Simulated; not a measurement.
A series of calculations on GaSb

## 1. Relaxation

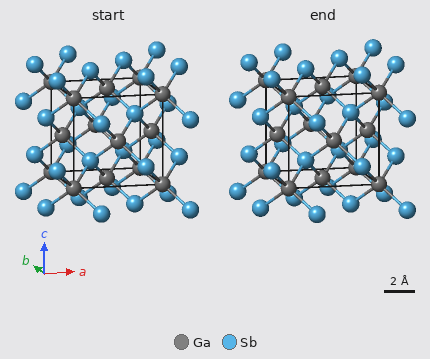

The structure of solid GaSb (set up in F-43m) before (left) and after (right) a relaxation, at one scale.

The picture is a ball-and-stick view of the conventional cell (4 times the calculation's cell), seen slightly off an axis. Lengths and directions refer to the drawn axes.

Theory: DFT PBE, scalar-relativistic, plane waves, PAW. Set-up: plane-wave cutoff 420 eV; k-point mesh 12 × 12 × 12; occupations gaussian; smearing width 0.1 eV; no spin polarisation; cell and atoms relaxed; force threshold 0.005 eV/Å; at most 80 steps.

Q: Describe what moved and what it gained.

A: Over 3 accepted moves (5 points after the start) the energy falls by 19.0 meV per cell of the calculation. All forces vanish by symmetry, so only the cell relaxes. The pressure goes from 2.33 to 0.00 GPa. The SCF was repeated twice at an unchanged geometry on a basis and grid sized afresh for the cell, which shifted the energy by 0.5 meV per cell of the calculation at most. No atom moves by more than 0.005 Å relative to the cell. The drawn cell changes as follows: a = b = c 6.118 → 6.214 Å (+1.6 %); the volume changes by +4.8 %. Some distances before and after: Ga–Sb 2.649 → 2.691 Å. The space group stays F-43m (No. 216).

## 2. Relaxation

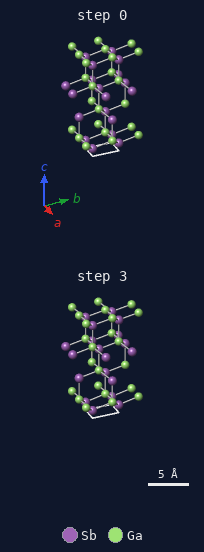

The structure of a slab of composition GaSb (cut from the F-43m phase) before (top) and after (bottom) a relaxation, at one scale.

Style: ball-and-stick. Shown: the cell of the calculation, outlined in the plane, without the vacuum, slightly off an axis.

Case: (1 1 1) slab, atoms relaxed. The slab is the (1 1 1) face of GaSb.

Level of theory: DFT PBE, scalar-relativistic, plane waves, PAW.

Input file:
```yaml
crystal:
  lattice:
    - [4.3938492945, 0.0, 0.0]
    - [-2.1969246472, 3.8051851094, 0.0]
    - [0.0, 0.0, 26.6595795096]
  atoms:
    - { symbol: Sb, position: [0.0, 0.0, 0.2813247672] }
    - { symbol: Ga, position: [0.3333333333, 0.6666666667, 0.3149671107] }
    - { symbol: Sb, position: [0.3333333333, 0.6666666667, 0.4158941412] }
    - { symbol: Ga, position: [0.6666666667, 0.3333333333, 0.4495364847] }
    - { symbol: Sb, position: [0.6666666667, 0.3333333333, 0.5504635153] }
    - { symbol: Ga, position: [0.0, 0.0, 0.5841058588] }
    - { symbol: Sb, position: [0.0, 0.0, 0.6850328893] }
    - { symbol: Ga, position: [0.3333333333, 0.6666666667, 0.7186752328] }
basis:
  ecutwfc: 420
kpoints:
  mp_grid: { grid: [9, 9, 1] }
hamiltonian:
  xc: pbe
scf:
  occupations: { method: gaussian, width: 0.1 }
output:
  forces: true
  eigenvalues: true
  write_density: true
  write_potential: true
  elf: true
  volumetric_format: npy
relax:
  adjacent_minimum: "off"
  f_tol: 0.02
  max_steps: 60
efield:
  axis: 3
  dipole_correction: true
  ramp_width: 0.04
```

Launched with:
```bash
dft run input.yaml --threads 1 --pin off --max-ram 2560MiB --backend cpu --events-out ev --progress --plain --runs-dir out
```

**Describe what moved and what it gained.**

The largest moves relative to the layer's centre, 0.11 Å, are those of Sb1 and Sb7. Sb1 goes along the normal (−c). Largest moves by element: Sb 0.11 Å, Ga 0.06 Å. The cell stays as it was. Some distances before and after: Ga6–Sb7 2.691 → 2.787 Å, Ga2–Sb3 2.691 → 2.758 Å, Ga4–Sb5 2.691 → 2.749 Å, Sb7–Ga8 2.691 → 2.664 Å. After 3 geometry steps the energy has fallen by 35.7 meV per cell of the calculation. The largest force component goes from 0.46 to 0.0062 eV/Å. Cost: 85 s on 1 thread of Intel(R) Xeon(R) 6975P-C (Granite Rapids), with other jobs on the host, peak memory 0.77 GiB.

## 3. A change

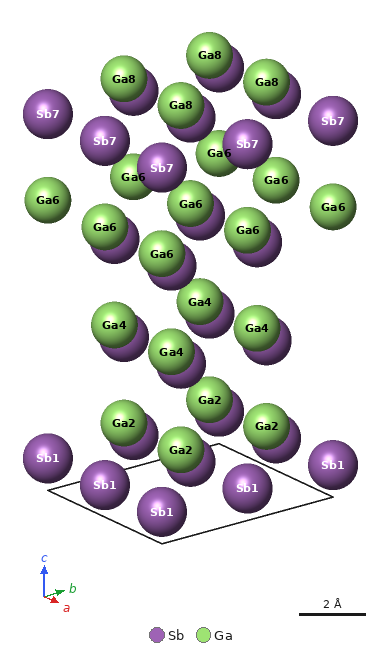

This is a (1 1 1) slab of GaSb as cut from the relaxed bulk. Style: spheres-only. Shown: the 2 × 2 repeat of the cell, outlined in the plane, without the vacuum, slightly off an axis.

These are results of DFT PBE, scalar-relativistic, plane waves, PAW, not measurements. Set-up: plane-wave cutoff 420 eV; occupations gaussian; smearing width 0.1 eV; no spin polarisation. The k-mesh is chosen for each cell (9×9×10, 9×9×1).

Change: The atoms of the slab are relaxed at the bulk's in-plane cell.

Input

The input is the one shown above.

Question: What is the effect?

Answer: The surface energy (mean of the two faces) falls from 0.80 to 0.78 J/m². The top spacing, between the Ga and Sb planes, goes from 0.90 to 0.81 Å (−9.2 %), the bottom one (Sb to Ga) from 0.90 to 0.94 Å (+5.0 %). The cell stays as it was. The largest moves relative to the layer's centre, 0.11 Å, are those of Sb1 and Sb7. Sb1 goes along the normal (−c). By element the largest moves are Sb 0.11 Å, Ga 0.06 Å. Among the bonded contacts that change: Ga–Sb 2.691 → 2.664 to 2.787 Å.

Drawn alike, the variant:

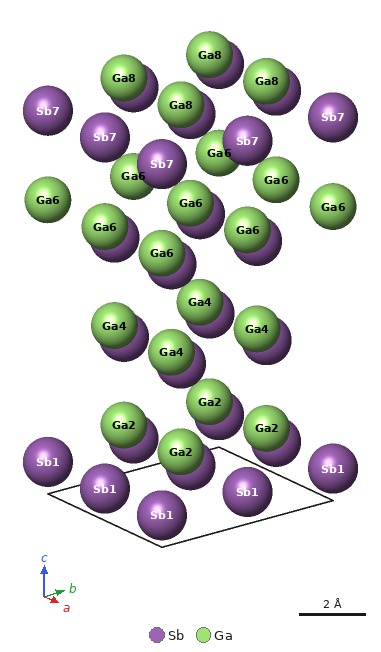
